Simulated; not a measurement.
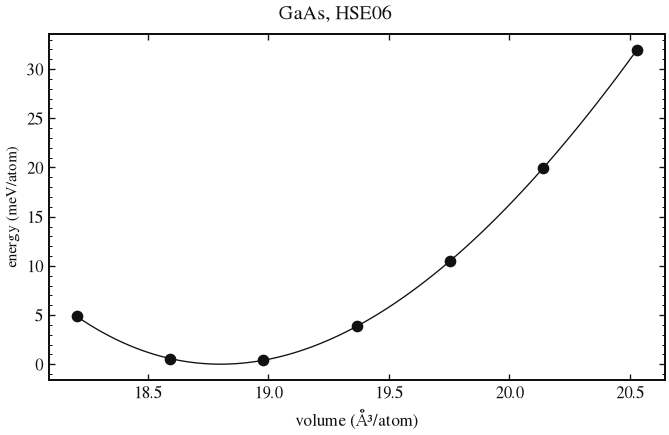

Energy against volume for GaAs, space group Imm2 (No. 44).

A third-order Birch–Murnaghan fit gives V0 = 18.80 Å³/atom, B0 = 77.1 GPa and B′ = 5.1. The energy is 4.88 meV/atom at volume 18.20 Å³/atom and 31.95 meV/atom at 20.53 Å³/atom; the lowest computed point is at volume 18.98 Å³/atom (0.40 meV/atom), in a single well.

Method: plane-wave DFT, no spin polarisation; energies at scaled volumes of the given cell, shape and fractions fixed, counted from the fit's minimum, third-order Birch-Murnaghan fit. Level: HSE06.

```tsv
setting	value
k mesh	6×6×6
occupations	Fermi–Dirac
smearing width	0.05 eV
potentials	built-in PAW
wave cutoff	420 eV
density cutoff	1680 eV
```

Structure:
```
As Ga
1.0
    -2.47805    2.63170    1.48483
     2.47805   -2.63170    1.48483
     2.47805    2.63170   -1.48483
As Ga
1 1
Direct
  0.95242 0.95242 0.00000
  0.60206 0.10206 0.50000
```

Keep in mind: the atomic fractions, and in a volume scan the shape, are frozen while scaling, which makes layered, chain and framework solids too stiff.

The HSE06 equation of state behind this (2 atoms in its input) needed 3.2 min of wall time on 2 threads of AMD EPYC 7R13 (Zen 3). The host was shared, so the time is rough. The program was a development build.
